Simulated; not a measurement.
Structure data:

```yaml
crystal:
  lattice:
    - [5.19520, 0.00000, 0.00000]
    - [-2.59760, 4.95965, 0.00000]
    - [0.00000, 0.00000, 27.34190]
  atoms:
    - { symbol: O, position: [0.83954, 0.42028, 0.27430] }
    - { symbol: Li, position: [0.12333, 0.24666, 0.28720] }
    - { symbol: O, position: [0.27648, 0.94877, 0.30932] }
    - { symbol: Nb, position: [0.83405, 0.66811, 0.32049] }
    - { symbol: O, position: [0.43712, 0.52885, 0.33639] }
    - { symbol: O, position: [0.83719, 0.01977, 0.34991] }
    - { symbol: Nb, position: [0.44026, 0.88051, 0.36581] }
    - { symbol: O, position: [0.99783, 0.59985, 0.37698] }
    - { symbol: Li, position: [0.15098, 0.30196, 0.39910] }
    - { symbol: O, position: [0.43477, 0.12834, 0.41200] }
    - { symbol: O, position: [0.47669, 0.69459, 0.43115] }
    - { symbol: Li, position: [0.76048, 0.52097, 0.44405] }
    - { symbol: O, position: [0.91363, 0.22308, 0.46617] }
    - { symbol: Nb, position: [0.47121, 0.94242, 0.47734] }
    - { symbol: O, position: [0.07427, 0.80316, 0.49324] }
    - { symbol: O, position: [0.47435, 0.29408, 0.50676] }
    - { symbol: Nb, position: [0.07741, 0.15482, 0.52266] }
    - { symbol: O, position: [0.63499, 0.87416, 0.53383] }
    - { symbol: Li, position: [0.78813, 0.57627, 0.55595] }
    - { symbol: O, position: [0.07193, 0.40265, 0.56885] }
    - { symbol: O, position: [0.11385, 0.96890, 0.58800] }
    - { symbol: Li, position: [0.39764, 0.79528, 0.60090] }
    - { symbol: O, position: [0.55079, 0.49739, 0.62302] }
    - { symbol: Nb, position: [0.10836, 0.21673, 0.63419] }
    - { symbol: O, position: [0.71143, 0.07747, 0.65009] }
    - { symbol: O, position: [0.11150, 0.56839, 0.66361] }
    - { symbol: Nb, position: [0.71457, 0.42913, 0.67951] }
    - { symbol: O, position: [0.27214, 0.14847, 0.69068] }
    - { symbol: Li, position: [0.42529, 0.85058, 0.71280] }
    - { symbol: O, position: [0.70908, 0.67696, 0.72570] }
```

> Before looking at a picture, describe the arrangement of atoms.

The formula is LiNbO$_{3}$. The cell comprises 6 formula units: 6 Li, 6 Nb, 18 O. Li takes three kinds of site: two a cell with four O at 2.14 to 2.24 Å; two a cell with six O in a distorted octahedral arrangement at 2.14 to 2.24 Å; two a cell with six O in a distorted octahedral arrangement at 2.14 to 2.24 Å. Nb takes three kinds of site: two a cell with five O at 1.89 to 2.12 Å; two a cell with six O in a distorted octahedral arrangement at 1.89 to 2.12 Å; two a cell with six O in a distorted octahedral arrangement at 1.89 to 2.12 Å. Some metal-metal contacts may not be counted. By contacts within bonding range, the coordination numbers are O 2 to 4 (mean 3.7). Some metal-metal contacts may not be counted. The contacts within bonding distance build LiNbO3 layers parallel to (001).

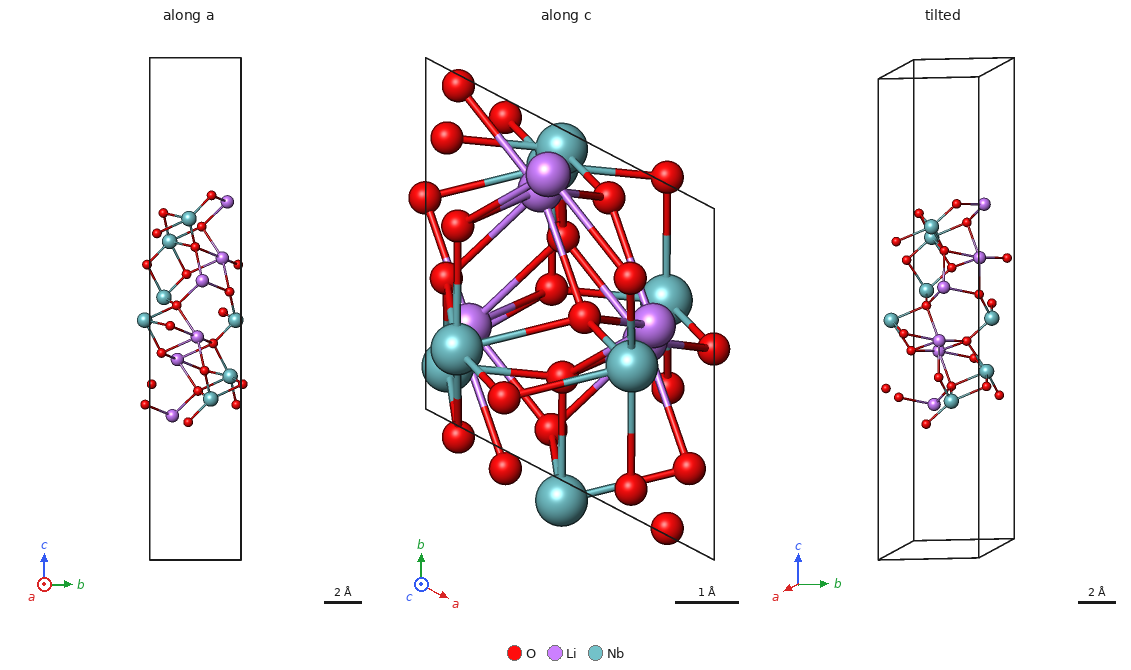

Ball-and-stick drawing of the structure, looking along the a axis, along the c axis and slightly off an axis. Lines trace the edges of the simulation cell.

Its origin is a structure based on an entry of the Crystallography Open Database, from which, or from its relaxed cell, a slab was cut. Earlier steps of the study, as a rule a relaxation of our own, may have changed the cell and positions, so they can lie some per cent off the listed ones. The program was used for an electronic-structure calculation on it.

At this level of theory the run's own cell isn't at rest (force components up to 3.3 eV/Å), so its distances can differ from those at equilibrium, the more so the softer the solid.

Run time: the PBEsol single point behind this (30 atoms in its input) took 68 s of wall time on 4 threads of Intel Xeon Platinum 8375C (Ice Lake), with a peak memory of 2.8 GiB. The command was `dft run input.yaml --threads 4 --pin off --max-ram 10240MiB --backend cpu --events-out ev --progress --plain --runs-dir out`. The host was shared with other jobs. The program was a development build.
